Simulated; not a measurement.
**From Zr2Si to Hf2Si**

System: Zr2Si (I4/mcm, 6 atoms in the cell).
Method of run A: DFT r2SCAN, scalar-relativistic, plane waves, PAW, no spin polarisation.
System of run B: Hf2Si (I4/mcm, 6 atoms in the cell).

On run A: The structure was made by swapping elements on the sites of another compound; it need not be a known phase. On run B: The structure derives from a Materials Project entry. Text and figures count atoms from 1; the logs count them from 0 in places.

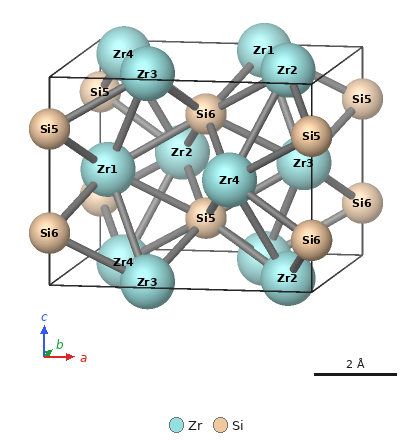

**Figure 1.** The starting structure (ball-and-stick view of the cell 2 times as large as that of the calculation, set on its symmetry axes, seen slightly off an axis; atoms are numbered from 1 in the order of the input). An atom can appear more than once, as a periodic image.

### Input file, run A
```yaml
crystal:
  lattice:
    - [-3.2798038066, 3.2798038066, 2.5838183741]
    - [3.2798038066, -3.2798038066, 2.5838183741]
    - [3.2798038066, 3.2798038066, -2.5838183741]
  atoms:
    - { symbol: Zr, position: [0.8434478115, 0.6565521885, 0.5] }
    - { symbol: Zr, position: [0.3434478115, 0.8434478115, 0.1868956229] }
    - { symbol: Zr, position: [0.1565521885, 0.3434478115, 0.5] }
    - { symbol: Zr, position: [0.6565521885, 0.1565521885, 0.8131043771] }
    - { symbol: Si, position: [0.75, 0.75, 0.0] }
    - { symbol: Si, position: [0.25, 0.25, 0.0] }
basis:
  ecutwfc: 500
kpoints:
  mp_grid: { grid: [10, 10, 10] }
hamiltonian:
  xc: r2scan
scf:
  occupations: { method: gaussian, width: 0.1 }
output:
  forces: true
  stress: true
  eigenvalues: true
relax:
  adjacent_minimum: "off"
  f_tol: 0.01
  max_steps: 60
  cell: { stress_tol: 0.1 }
```

Command:
```bash
dft run input.yaml --threads 2 --pin off --max-ram 5120MiB --backend cpu --events-out ev --progress --plain --runs-dir out
```

Hardware: 2 threads of Intel Xeon (Granite Rapids), 32 GiB of memory available, shared host.

### Output, shortened to warnings, some set-up lines, iterations and results (run A)
```
Basis set: ecut = 500 eV, 2829 PW (Γ), exchange–correlation on 160×160×160 points (64 copies of the dense FFT grid, shifted against one another)
Symmetry: 16 space group operations
k-points: 102 of 1000
Initial density: superposition of atomic densities (neutral atoms: chi_scale 0, normalization atom), corrected by the library's trained network
[...]
SCF iter   1: F=—  HF=-18062.979066 eV  |F-HF|=—  |Δ(HF+E_count)|=         —  Δρ=7.11e-3  dr2=4.96e-2  dr2_τ=5.02e-2  ethr=1.77e-3  ⟨swp⟩=5.4  Hψ=14630  notcnv=0
SCF iter   2: F=—  HF=-18063.129508 eV  |F-HF|=—  |Δ(HF+E_count)|=   1.50e-1  Δρ=4.69e-3  dr2=2.26e-2  dr2_τ=6.88e-4  ethr=8.86e-5  ⟨swp⟩=2.0  Hψ=7649  notcnv=0  defer=99
SCF iter   3: F=—  HF=-18063.128876 eV  |F-HF|=—  |Δ(HF+E_count)|=   6.32e-4  Δρ=5.90e-4  dr2=5.15e-4  dr2_τ=2.16e-4  ethr=4.04e-5  ⟨swp⟩=2.0  Hψ=6011  notcnv=0  defer=99
SCF iter   4: F=—  HF=-18063.129165 eV  |F-HF|=—  |Δ(HF+E_count)|=   2.90e-4  Δρ=2.59e-4  dr2=9.73e-5  dr2_τ=2.53e-6  ethr=9.20e-7  ⟨swp⟩=2.3  Hψ=5591  notcnv=0  defer=99
SCF iter   5: F=—  HF=-18063.129177 eV  |F-HF|=—  |Δ(HF+E_count)|=   1.18e-5  Δρ=4.23e-5  dr2=2.27e-6  dr2_τ=2.02e-7  ethr=1.74e-7  ⟨swp⟩=2.4  Hψ=5222  notcnv=0  defer=99
[... 31 lines ...]
SCF iter   3: F=—  HF=-18063.242442 eV  |F-HF|=—  |Δ(HF+E_count)|=   3.50e-6  Δρ=2.80e-6  dr2=4.06e-9  dr2_τ=4.21e-9  ethr=1.26e-9  ⟨swp⟩=2.1  Hψ=5840  notcnv=0
SCF iter   4: F=—  HF=-18063.242442 eV  |F-HF|=—  |Δ(HF+E_count)|=   5.84e-9  Δρ=6.53e-7  dr2=5.17e-10  dr2_τ=2.52e-11  ethr=1.00e-12  ⟨swp⟩=6.6  Hψ=14867  notcnv=0
SCF iter   5: F=-18063.242442 eV  HF=-18063.242442 eV  |F-HF|=2.18e-11  |Δ(HF+E_count)|=  4.00e-11  Δρ=1.65e-7  dr2=1.86e-11  dr2_τ=4.20e-12  ethr=1.00e-12  ⟨swp⟩=4.0  …
SCF 5 converged in 5 iterations: F = -18063.242442 eV  dr2 = 1.86e-11
relax step   5: F+E_penalty+E_count = -18063.24244201 eV  Δ(F+E_penalty+E_count) = -2.773e-3 eV  max|allowed force component| = 4.439e-4 eV/Å  Δτ_max = 0.0000 Å  P = +0.021 …
basis re-selected at this cell: Δ(F+E_penalty+E_count) = -2.773e-3 eV, ΔP = +0.007 GPa vs the last step (what re-selecting the basis moved, of the pressure what is left beyond the Pulay correction that the steps carried, after the strain that the cell walked since its last selection, with what the …
SCF converged after 5 iterations
Free energy (F): -18063.242442 eV
Harris-Foulkes:  -18063.242442 eV  (|F-HF|=2.18e-11)
Internal energy: -18063.228815 eV  (E = F + TS)
E sigma→0 (E₀):  -18063.235628 eV
Entropy (-TS):   -0.013627 eV (-2.271 meV/atom)
Fermi energy:    13.368999 eV
--- Per-component energies (eV) ---
  E_band       = -378.530145
  E_kinetic    = 1413.408721
  E_local      = -2592.051168  (includes V_loc(G=0)·N_el)
  E_nonlocal   = 365.927477
  E_hartree    = 828.203050
  E_xc         = -728.765269
  E_vxc        = -947.684300  (∫ρ·V_xc dr)
  E_paw        = -12922.343505  (= ΣΔE_a)
  E_vpaw       = -327.977450  (= ΣTr[D̂ρ^β])
  E_aug_tail   = 0.000045  (compensation charges beyond the density's cutoff)
  E_vtau       = 53.440315  (kinetic-family band-sum trace: ∫τ·v_τ [+ j·A + Jᵃ·Aᵃ] dr)
  E_ewald      = -4426.796334
  E_core_change = -0.811833  (= ΣΔE_core)
  E_smearing   = -0.013627  (= −TS)
  E_closure    = 0.000000  (closes the sum)
  Σ components = -18063.242442   (vs F -18063.242442, Δ=0.00e0)
--- Forces (eV/Å), atoms counted from 1 ---
  atom   1  Zr    -0.00044393     0.00044393     0.00000000
  atom   2  Zr     0.00044393     0.00044393     0.00000000
  atom   3  Zr     0.00044393    -0.00044393    -0.00000000
  atom   4  Zr    -0.00044393    -0.00044393     0.00000000
  atom   5  Si     0.00000000     0.00000000     0.00000000
  atom   6  Si     0.00000000     0.00000000     0.00000000
  max |Σ_I F_I| component: 9.71e-17 eV/Å
--- Stress (GPa, compression-positive) ---
        0.008395       0.000000       0.000000
        0.000000       0.008395       0.000000
        0.000000       0.000000       0.046114
  P = ⅓ Tr σ = 0.0210 GPa (0.210 kbar)
--- Relaxed structure (4 steps of the walk, 3 accepted, 1 SCFs on fresh bases) ---
  F+E_penalty+E_count = -18063.24244201 eV   max|allowed force component| = 4.439e-4 eV/Å   (the final SCF, on the basis selected at the relaxed cell)
  cell:  # Å, volume = 116.3846 Å³
    - [-3.3152820860494034, 3.3152820860494034, 2.6472464489272087]
[...]
```

For run B the input was changed thus:
```diff
-    - [-3.2798038066, 3.2798038066, 2.5838183741]
-    - [3.2798038066, -3.2798038066, 2.5838183741]
-    - [3.2798038066, 3.2798038066, -2.5838183741]
+    - [-3.275352224, 3.275352224, 2.582823393]
+    - [3.275352224, -3.275352224, 2.582823393]
+    - [3.275352224, 3.275352224, -2.582823393]
-    - { symbol: Zr, position: [0.8434478115, 0.6565521885, 0.5] }
-    - { symbol: Zr, position: [0.3434478115, 0.8434478115, 0.1868956229] }
-    - { symbol: Zr, position: [0.1565521885, 0.3434478115, 0.5] }
-    - { symbol: Zr, position: [0.6565521885, 0.1565521885, 0.8131043771] }
+    - { symbol: Hf, position: [0.84351362, 0.65648638, 0.5] }
+    - { symbol: Hf, position: [0.34351362, 0.84351362, 0.18702724] }
+    - { symbol: Hf, position: [0.15648638, 0.34351362, 0.5] }
+    - { symbol: Hf, position: [0.65648638, 0.15648638, 0.81297276] }
+  write_density: true
+  write_potential: true
+  elf: true
+  volumetric_format: npy
-  f_tol: 0.01
-  max_steps: 60
-  cell: { stress_tol: 0.1 }
+  f_tol: 0.005
+  max_steps: 80
+  cell: { stress_tol: 0.05 }
```

Predict how the results change.

The total energies belong to different systems, so their difference says nothing on which is more stable or more accurate. The volume per atom goes from 19.40 to 18.53 Å³. The SCF takes 27 iterations over all geometry steps against 31. On the same kind of shared host run B took about 1.6 times as long.

### Output, shortened to warnings, some set-up lines, iterations and results (run B)
```
Basis set: ecut = 500 eV, 2829 PW (Γ), exchange–correlation on 160×160×160 points (64 copies of the dense FFT grid, shifted against one another)
Symmetry: 16 space group operations
k-points: 102 of 1000
Initial density: superposition of atomic densities (neutral atoms: chi_scale 0, normalization atom), corrected by the library's trained network
[...]
SCF iter   1: F=—  HF=-64215.070833 eV  |F-HF|=—  |Δ(HF+E_count)|=         —  Δρ=8.43e-3  dr2=4.53e-2  dr2_τ=1.08e-1  ethr=1.77e-3  ⟨swp⟩=5.1  Hψ=22920  notcnv=0  defer=26
SCF iter   2: F=—  HF=-64215.127330 eV  |F-HF|=—  |Δ(HF+E_count)|=   5.65e-2  Δρ=3.89e-3  dr2=1.79e-2  dr2_τ=3.24e-3  ethr=4.05e-5  ⟨swp⟩=2.0  Hψ=14426  notcnv=0  defer=568
SCF iter   3: F=—  HF=-64215.124870 eV  |F-HF|=—  |Δ(HF+E_count)|=   2.46e-3  Δρ=3.14e-3  dr2=1.02e-2  dr2_τ=4.70e-4  ethr=1.60e-5  ⟨swp⟩=2.0  Hψ=9242  notcnv=0  defer=568
SCF iter   4: F=—  HF=-64215.126175 eV  |F-HF|=—  |Δ(HF+E_count)|=   1.30e-3  Δρ=4.44e-4  dr2=1.30e-4  dr2_τ=2.94e-5  ethr=9.09e-6  ⟨swp⟩=2.2  Hψ=11308  notcnv=0  defer=568
SCF iter   5: F=—  HF=-64215.126180 eV  |F-HF|=—  |Δ(HF+E_count)|=   4.88e-6  Δρ=1.38e-4  dr2=2.68e-5  dr2_τ=1.78e-6  ethr=1.16e-7  ⟨swp⟩=2.0  Hψ=12078  notcnv=0  defer=568
[... 25 lines ...]
SCF iter   1: F=—  HF=-64215.126710 eV  |F-HF|=—  |Δ(HF+E_count)|=         —  Δρ=2.54e-6  dr2=7.47e-10  dr2_τ=7.47e-9  ethr=1.12e-7  ⟨swp⟩=3.0  Hψ=42567  notcnv=0
SCF iter   2: F=—  HF=-64215.126711 eV  |F-HF|=—  |Δ(HF+E_count)|=   4.78e-7  Δρ=1.28e-6  dr2=1.75e-10  dr2_τ=3.54e-10  ethr=1.00e-12  ⟨swp⟩=3.4  Hψ=18218  notcnv=0
SCF iter   3: F=-64215.126711 eV  HF=-64215.126711 eV  |F-HF|=7.28e-11  |Δ(HF+E_count)|=   1.46e-9  Δρ=2.34e-7  dr2=7.82e-12  dr2_τ=1.33e-11  ethr=1.00e-12  ⟨swp⟩=8.2  …
SCF 4 converged in 3 iterations: F = -64215.126711 eV  dr2 = 7.82e-12
relax step   4: F+E_penalty+E_count = -64215.12671075 eV  Δ(F+E_penalty+E_count) = -2.903e-5 eV  max|allowed force component| = 8.222e-4 eV/Å  Δτ_max = 0.0000 Å  P = -0.005 …
basis re-selected at this cell: Δ(F+E_penalty+E_count) = -2.903e-5 eV, ΔP = +0.000 GPa vs the last step (what re-selecting the basis moved, of the pressure what is left beyond the Pulay correction that the steps carried, after the strain that the cell walked since its last selection, with what the …
SCF converged after 3 iterations
Free energy (F): -64215.126711 eV
Harris-Foulkes:  -64215.126711 eV  (|F-HF|=7.28e-11)
Internal energy: -64215.116380 eV  (E = F + TS)
E sigma→0 (E₀):  -64215.121546 eV
Entropy (-TS):   -0.010330 eV (-1.722 meV/atom)
Fermi energy:    18.257755 eV
--- Per-component energies (eV) ---
  E_band       = 62.720489
  E_kinetic    = 1780.861558
  E_local      = -22153.610057  (includes V_loc(G=0)·N_el)
  E_nonlocal   = -4945.523543
  E_hartree    = 10457.712805
  E_xc         = -1239.811571
  E_vxc        = -1277.456861  (∫ρ·V_xc dr)
  E_paw        = -28846.636074  (= ΣΔE_a)
  E_vpaw       = 5681.409190  (= ΣTr[D̂ρ^β])
  E_aug_tail   = 0.000004  (compensation charges beyond the density's cutoff)
  E_vtau       = 61.614569  (kinetic-family band-sum trace: ∫τ·v_τ [+ j·A + Jᵃ·Aᵃ] dr)
  E_ewald      = -19269.242724
  E_core_change = 1.133221  (= ΣΔE_core)
  E_smearing   = -0.010330  (= −TS)
  E_closure    = 0.000000  (closes the sum)
  Σ components = -64215.126711   (vs F -64215.126711, Δ=0.00e0)
--- Forces (eV/Å), atoms counted from 1 ---
  atom   1  Hf     0.00082220    -0.00082220     0.00000000
  atom   2  Hf    -0.00082220    -0.00082220     0.00000000
  atom   3  Hf    -0.00082220     0.00082220     0.00000000
  atom   4  Hf     0.00082220     0.00082220     0.00000000
  atom   5  Si    -0.00000000     0.00000000     0.00000000
  atom   6  Si    -0.00000000     0.00000000     0.00000000
  max |Σ_I F_I| component: 9.71e-17 eV/Å
--- Stress (GPa, compression-positive) ---
       -0.012687      -0.000000       0.000000
       -0.000000      -0.012687       0.000000
        0.000000       0.000000       0.009077
  P = ⅓ Tr σ = -0.0054 GPa (-0.054 kbar)
--- Relaxed structure (3 steps of the walk, 2 accepted, 1 SCFs on fresh bases) ---
  F+E_penalty+E_count = -64215.12671075 eV   max|allowed force component| = 8.222e-4 eV/Å   (the final SCF, on the basis selected at the relaxed cell)
  cell:  # Å, volume = 111.1777 Å³
    - [-3.279803806596996, 3.279803806596996, 2.583818374107398]
[...]
```

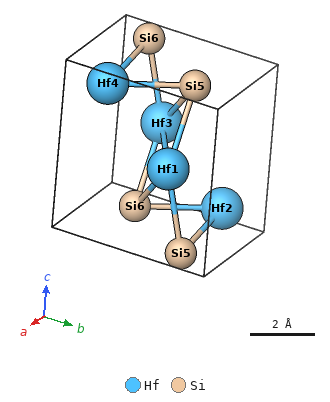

**Figure 2.** The input structure of run B (ball-and-stick view of the cell of the calculation, seen slightly off an axis; atoms are numbered from 1 in the order of the input). An atom can appear more than once, as a periodic image.

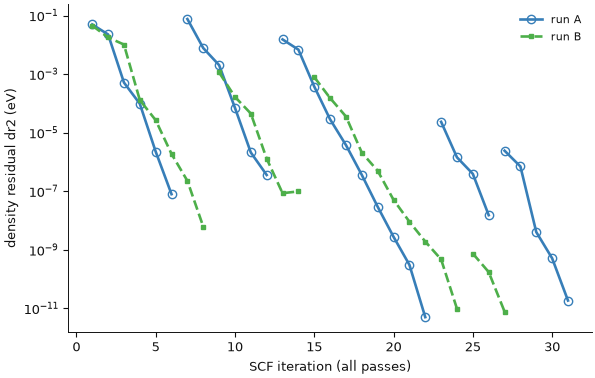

**Figure 3.** Convergence of the two runs: density residual dr2 against the SCF iteration. A break in a curve parts two SCF passes. Run A takes 31 iterations in all, and run B takes 27.

### The two runs side by side

```csv
quantity,run A,run B
outcome,converged,converged
free energy per atom (eV),−3010.5404,−10702.5211
"energy per atom, smearing taken to zero (eV)",−3010.5393,−10702.5203
gap on the mesh (eV),0.00,0.00
pressure (GPa),0.02,−0.01
volume per atom (Å³),19.40,18.53
largest force (eV/Å),0.001,0.001
SCF iterations,31,27
irreducible k-points,102,102
wall time (shared host),58 s,93 s
```

For run B: Spin–orbit coupling is left out, which matters for Hf.
